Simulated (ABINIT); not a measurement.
System: ScS, space group Fm-3m (No. 225).

Structure:
```cif
data_structure
_symmetry_space_group_name_H-M 'P 1'
_symmetry_Int_Tables_number 1
_cell_length_a 3.6529
_cell_length_b 3.6529
_cell_length_c 3.6529
_cell_angle_alpha 60.000
_cell_angle_beta 60.000
_cell_angle_gamma 60.000
_cell_volume 34.47
loop_
_atom_site_label
_atom_site_type_symbol
_atom_site_fract_x
_atom_site_fract_y
_atom_site_fract_z
_atom_site_occupancy
Sc1 Sc 0.50000 0.50000 0.50000 1
S1 S 0.00000 0.00000 0.00000 1
```

Computed with ABINIT 10.8.3: plane-wave DFT, no spin polarisation; energies at scaled volumes of the given cell, shape and fractions fixed, counted from the fit's minimum, third-order Birch-Murnaghan fit. Level: BP86 with D3.

- k mesh: 9×9×9
- occupations: Fermi–Dirac
- smearing width: 0.05 eV
- potentials: JTH PAW PBE v2.0
- wave cutoff: 544.2 eV
- program settings: ecut fine grid 1088.46 eV

Predict the energy against volume. The volume takes the values 16.20, 16.54, 16.89, 17.23, 17.58, 17.92, 18.27 Å³/atom.

A third-order Birch–Murnaghan fit gives V0 = 17.23 Å³/atom, B0 = 106 GPa and B′ = 4.2. The energy is 22.73 meV/atom at volume 16.20 Å³/atom and 18.65 meV/atom at 18.27 Å³/atom; the lowest computed point is at volume 17.23 Å³/atom (0.01 meV/atom), in a single well.

| volume (Å³/atom) | energy (meV/atom) |
| --- | --- |
| 16.20 | 22.73 |
| 16.54 | 9.73 |
| 16.89 | 2.30 |
| 17.23 | 0.01 |
| 17.58 | 2.27 |
| 17.92 | 8.53 |
| 18.27 | 18.65 |

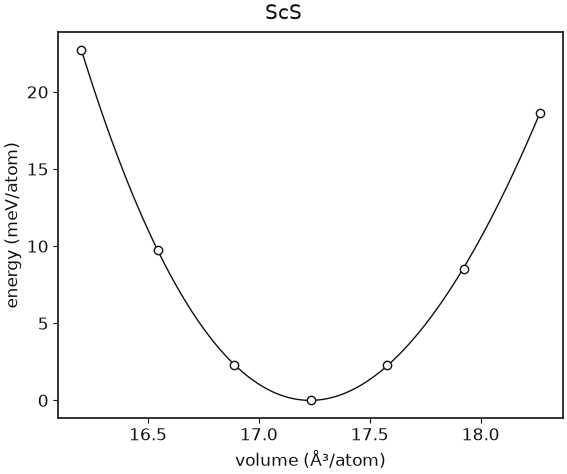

Caveats: pressures at fixed basis lie under the slope of the energies.

The BP86+D3 equation of state behind this (2 atoms in its input) took 96 s of wall time on one thread of Arm Neoverse V2. Command: `abinit run.abi > log 2>&1`. The host was shared, so the time is rough.
